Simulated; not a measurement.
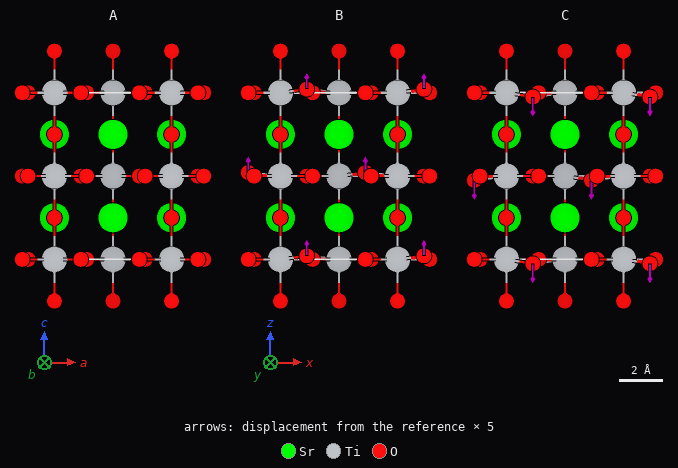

Energy scan for solid SrTiO₃ (I4/mcm), in which an O atom (one in each cell of 10 atoms) is moved along Cartesian [0 0 1], all else fixed. Style: ball-and-stick. Shown: the conventional cell (2 times the calculation's cell), along the b axis. Purple arrows: displacements from the reference. Lengths and directions refer to the drawn axes.

All numbers below come from DFT PBEsol, scalar-relativistic, plane waves, PAW. Set-up: plane-wave cutoff 420 eV; k-point mesh 8 × 8 × 8; occupations gaussian; smearing width 0.05 eV; no spin polarisation. Energies (free energies at the smearing named) are counted from the relaxed crystal.

### Rank the frames from lowest to highest energy.

Lowest first: A (the displacement 0.00 Å, 0.0 meV/cell), B (the displacement 0.1667 Å, 72.0 meV/cell), C (the displacement −0.20 Å, 104.2 meV/cell). Over the whole scan: of the computed points the lowest is at the displacement 0.00 Å, 0.0 meV/cell. The end points stand at 104.2 meV/cell (−0.20 Å) and 104.2 meV/cell (0.20 Å). The curvature at zero is about 5.2 eV/Å². The well is symmetric. The distortion takes the space group from I4/mcm to Cm.

Timing: 5 of the runs behind this (PBEsol single point; inputs of 10 atoms) needed 31 s to 2 min of wall time each (median 80 s), on 2 threads of Intel Xeon at 2.5 GHz (Skylake/Cascade Lake). Launch command: `dft run input.yaml --threads 2 --pin off --max-ram 5120MiB --backend cpu --events-out ev --progress --plain --runs-dir out`. The hosts were shared, and the program was a development build.
